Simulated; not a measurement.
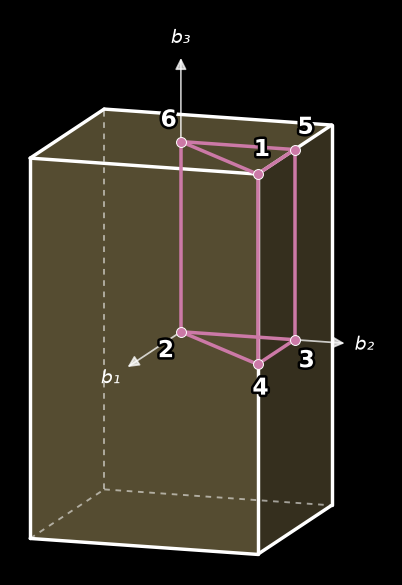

For VO2, coordinates from a relaxation at fixed volume with the program, DFT PBE, scalar-relativistic, plane waves, PAW: the first Brillouin zone of a primitive tetragonal lattice (tP; extended symbol tP1) is drawn with its special points numbered. The drawing is computed from the coordinates (standard cell, symmetry found to 0.002 Å).

a = 4.687 Å, b = 4.687 Å, c = 2.878 Å, α = 90.00°, β = 90.00°, γ = 90.00°.

Labels and path follow the convention of Hinuma et al. (2017), as computed by seekpath; the arrows show the directions of the reciprocal primitive vectors b₁, b₂, b₃, in which coordinates are given.

Question: Which special point is each number?

Answer:
```json
{"no.": "1", "label": "A", "coordinates": "(1/2, 1/2, 1/2)"}
{"no.": "2", "label": "Γ", "coordinates": "(0, 0, 0)"}
{"no.": "3", "label": "X", "coordinates": "(0, 1/2, 0)"}
{"no.": "4", "label": "M", "coordinates": "(1/2, 1/2, 0)"}
{"no.": "5", "label": "R", "coordinates": "(0, 1/2, 1/2)"}
{"no.": "6", "label": "Z", "coordinates": "(0, 0, 1/2)"}
```

The PBE fixed-volume relaxation behind this (6 atoms in its input) needed 2.2 min of wall time on one thread of Intel Xeon Platinum 8488C (Sapphire Rapids). The command was `dft run input.yaml --threads 1 --pin off --max-ram 2560MiB --backend cpu --events-out ev --progress --plain --runs-dir out`. The host was shared, and the program was a development build.
